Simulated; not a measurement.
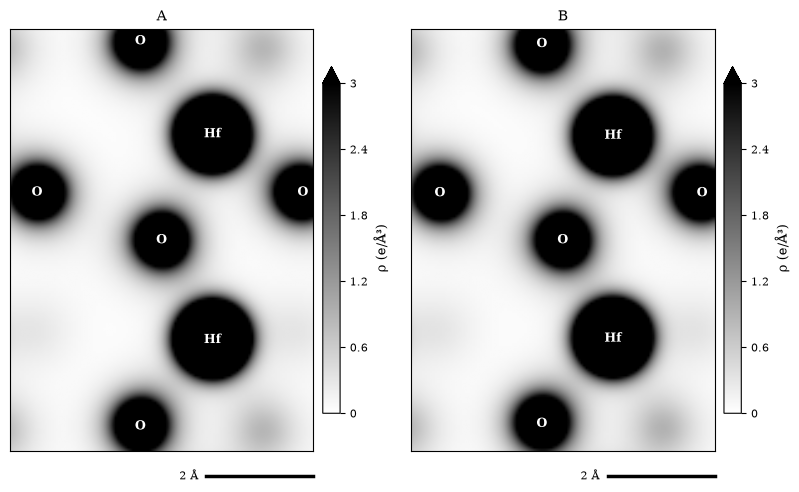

HfO2. The valence charge density (pseudo) of two cells that differ in size, on the (101) plane of each (indices in the axes of the calculation cell), at one length scale and on one colour scale: A has 10.7 Å³ an atom and B 10.3.

Computed with an electronic-structure code, Kohn-Sham DFT of a periodic cell, PBE with D4, built-in PAW.

The larger cell:

```
CELL_PARAMETERS angstrom
5.18443 0.00000 0.00000
0.00000 4.97117 0.00000
0.00000 0.00000 4.99891
ATOMIC_POSITIONS crystal
Hf 0.96699 0.73252 0.74144
Hf 0.53301 0.73252 0.24144
Hf 0.46699 0.26748 0.74144
Hf 0.03301 0.26748 0.24144
O 0.63213 0.92865 0.87927
O 0.86787 0.92865 0.37927
O 0.23395 0.53988 0.49229
O 0.26605 0.53988 0.99229
O 0.76605 0.46012 0.99229
O 0.73395 0.46012 0.49229
O 0.13213 0.07135 0.87927
O 0.36787 0.07135 0.37927
```

The smaller cell: a = 5.113 Å, b = 4.903 Å, c = 4.930 Å, α = 90.00°, β = 90.00°, γ = 90.00°.

What does the compression do to the bonding and the properties?

Answer. From the larger cell to the smaller, the shortest Hf–O contact goes from 2.01 to 1.98 Å, and the density at its midpoint from 0.94 to 1 e/Å³; the pressure goes from 12 to 26 GPa; the Kohn–Sham gap goes from 4.6 eV to 4.7 eV.

Time and hardware: two timed runs behind this (PBE+D4 single point; inputs of 12 atoms) took 27 s of wall time each, on 2 threads of Arm Neoverse V2. Launch command: `dft run input.yaml --threads 2 --pin off --max-ram 5120MiB --backend cpu --events-out ev --progress --plain --runs-dir out`. The hosts were shared, and the program was a development build.
